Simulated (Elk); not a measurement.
## Ru: 6 runs along one coordinate

System: Ru (2 atoms in the cell).
Method: Kohn-Sham DFT of a periodic cell, PBEsol, APW+lo converged, no spin polarisation (Elk 11.2.3 (patched build)).

The 6 runs differ only in the geometry, by an even scaling of the cell at fixed fractional positions. The structure derives from an entry of the Crystallography Open Database.

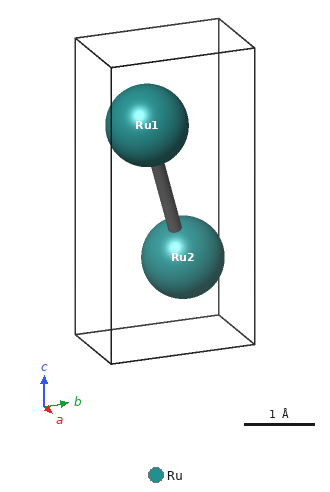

Figure 1. The structure of run 4 (ball-and-stick view of the cell of the calculation, seen slightly off an axis; atoms are numbered from 1 in the order of the input). An atom can appear more than once, as a periodic image.

## Input of run 4
```
tasks
  0

xctype
  22

rgkmax
  10.0

gmaxvr
  20.0

lmaxapw
  10

lmaxo
  10

nrmtscf
  1.5

nxlo
  2

lorbcnd
  .true.

nempty
  8

epspot
  1e-06

epsengy
  1e-05

maxscl
  120

stype
  3

swidth
  0.001837466

tforce
  .true.

sppath
  './'

avec
  5.14708432522 0.00000000000 0.00000000000
  -2.57354216270 4.45750578124 0.00000000000
  0.00000000000 0.00000000000 8.14520673093

atoms
  1
  'Ru.in'
  2
  0.6666666667 0.3333333333 0.7500000000   0.000 0.000 0.000
  0.3333333333 0.6666666667 0.2500000000   0.000 0.000 0.000

ngridk
  11 11 6
```

Command:
```bash
OMP_NUM_THREADS=2 elk
```

Run 3 has the same physical settings and fractional positions; its lattice vectors (Å) are:
```
   2.687640    0.000000    0.000000
  -1.343820    2.327564    0.000000
   0.000000    0.000000    4.253162
```

## Results, with one run withheld

| run | volume per atom (Å³) | free energy per atom, from the lowest run given (meV) |
| --- | --- | --- |
| 1 | 12.760 | 20.77 |
| 2 | 13.032 | 0.00 |
| 3 | 13.303 | ? |
| 4 | 13.846 | 13.47 |
| 5 | 14.118 | 38.71 |
| 6 | 14.389 | 72.41 |

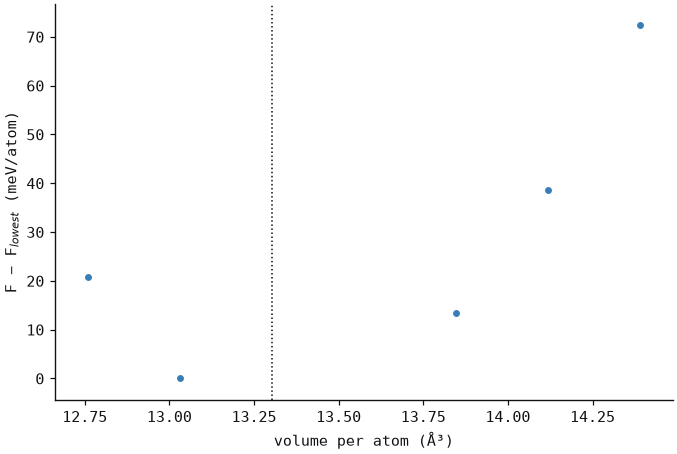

Figure 2. Free energy per atom of the runs given; the dotted line marks run 3.

Fit the runs given and predict run 3.

A cubic polynomial in V^(−2/3) (the Birch–Murnaghan form), fitted to the 5 runs given, misses them by at most 0.02 meV per atom. With x = V^(−2/3) − 0.17547 Å⁻², it reads F = −0.96608 − 5009.3 x + 1.0075e+06 x² + 2.128e+06 x³ (meV per atom). At run 3 it gives −7.13 meV per atom, and the run itself gives −7.15. The fit has its minimum at 13.323 Å³ per atom, where V d²F/dV² gives 346 GPa. Cell shape and fractional positions are held, so this is the stiffness under even scaling; the relaxed bulk modulus wasn't computed.

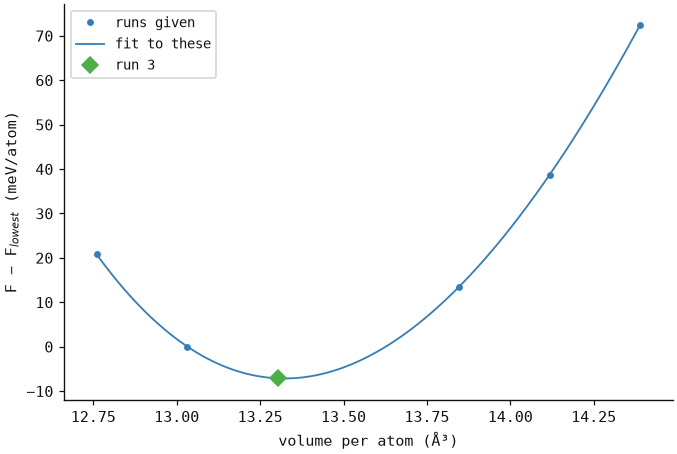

Figure 3. The fit and the withheld run.

## End of the output (run 3)
```
[...]



Charges :
 core                        :    56.00000000
 valence                     :    32.00000000
 interstitial                :    3.501118705
 muffin-tins (core leakage)
  species : 1 (Ru)
   atom 1                    :    42.24944065     ( -0.7710822061E-06)
   atom 2                    :    42.24944065     ( -0.7710822061E-06)
 total in muffin-tins        :    84.49888130
 total calculated charge     :    88.00000914
 total charge                :    88.00000000
 error                       :   0.9144683872E-05

┌──────────────────────────────┐
│ Self-consistent loop stopped │
└──────────────────────────────┘

Wrote STATE.OUT

Warning : forces can be off the total's slope at a low rgkmax or by a GGA

Forces :
 species :    1 (Ru)
  atom :    1
   Hellmann-Feynman          :    -0.00000000   -0.00000000    0.00000000
   IBS                       :     0.00000000    0.00000000   -0.00000000
   total force               :    -0.00000000    0.00000000    0.00000000
   total magnitude           :     0.00000000
  atom :    2
   Hellmann-Feynman          :     0.00000000   -0.00000000    0.00000000
   IBS                       :    -0.00000000    0.00000000   -0.00000000
   total force               :     0.00000000   -0.00000000   -0.00000000
   total magnitude           :     0.00000000
```

Warnings of the run: forces can be off the total's slope: 2 to 8 per cent in diamond at rgkmax 7 and under, 4e-4 Ha/bohr in iron by PBE: check them with a larger rgkmax.

Time and hardware: 6 timed runs behind this (PBEsol equation of state; inputs of 2 atoms) took 71 to 76 s of wall time each (median 74 s), on 2 threads of Arm Neoverse V2. The hosts were shared with other jobs.
